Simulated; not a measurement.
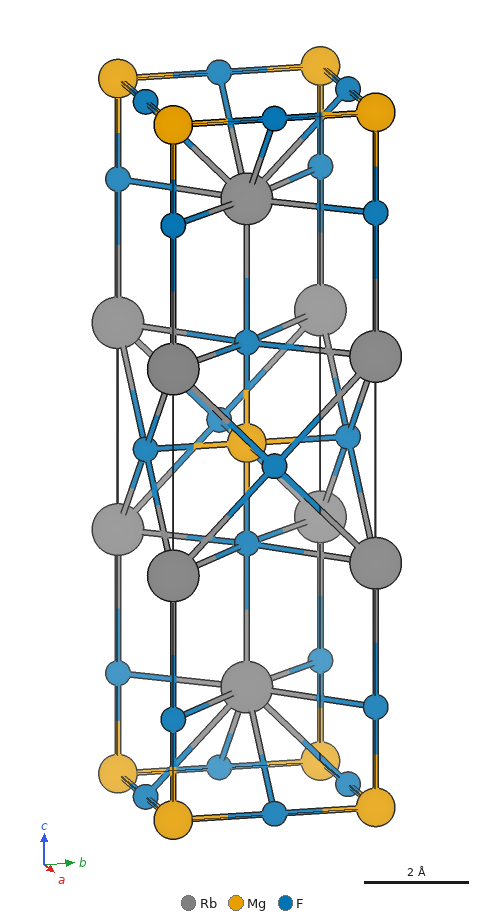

Drawn in the ball-and-stick manner and seen slightly off an axis. The conventional unit cell is drawn as a box.

Rb2MgF4, K₂NiF₄ type, space group I4/mmm (No. 139), a = 4.052 Å, b = 4.052 Å, c = 13.788 Å, α = 90.00°, β = 90.00°, γ = 90.00°. It goes back to a structure listed in the Materials Project. Earlier steps of the study, as a rule a relaxation of our own, may have changed the cell and positions, so they can lie some per cent off the listed ones. A calculation with the program used it as input.

This one geometry was computed with an electronic-structure code (DFT, plane waves, PAW) at five levels of theory: r2SCAN, PBE, PBE with spin-orbit coupling, HSE06 and PBE0. It was relaxed beforehand with r2SCAN.

Q: Which level gives the highest pressure at this volume, and what does that say about its equilibrium volume?

A: Highest: PBE (2.9 GPa) and PBE with spin-orbit coupling (2.9 GPa), which points to the largest equilibrium volume. Lowest, with the smallest volume: r2SCAN (0.0 GPa). Levels within 0.5 GPa of each other can't be told apart.

Q: How does the band gap change with the level of theory?

A: PBE with spin-orbit coupling: a gap of 6.53 eV, indirect; PBE: a gap of 6.53 eV, indirect; r2SCAN: a gap of 7.31 eV, indirect; HSE06: a gap of 8.61 eV, indirect; PBE0: a gap of 9.37 eV, indirect.

Q: Collect the results in a table.

A:
| level | cutoff (eV) | k-mesh of the run's cell | gap (eV) | pressure (GPa) |
| --- | --- | --- | --- | --- |
| r2SCAN | 500 | 8×8×8 | 7.31 | 0.0 |
| PBE | 420 | 8×8×8 | 6.53 | 2.9 |
| PBE with spin-orbit coupling | 420 | 8×8×8 | 6.53 | 2.9 |
| HSE06 | 420 | 6×6×6 | 8.61 | 1.1 |
| PBE0 | 420 | 6×6×6 | 9.37 | 1.0 |

Gaps are taken on the k-mesh, the band path or extra points of each run.

Timing: 5 timed runs behind this (inputs of 7 atoms) took 5.3 s to 3.3 min of wall time each (median 28 s), on 4 threads of Arm Neoverse V2. Of these: PBE band structure, 5.3 s; r2SCAN single point, 8.5 s; PBE0 single point, 2.8 min; HSE06 single point, 3.3 min. Launch command: `dft run input.yaml --threads 4 --pin off --max-ram 5529MiB --backend cpu --events-out ev --progress --plain --runs-dir out`. This isn't a like-for-like benchmark. The hosts were shared with other jobs. The program was a development build.
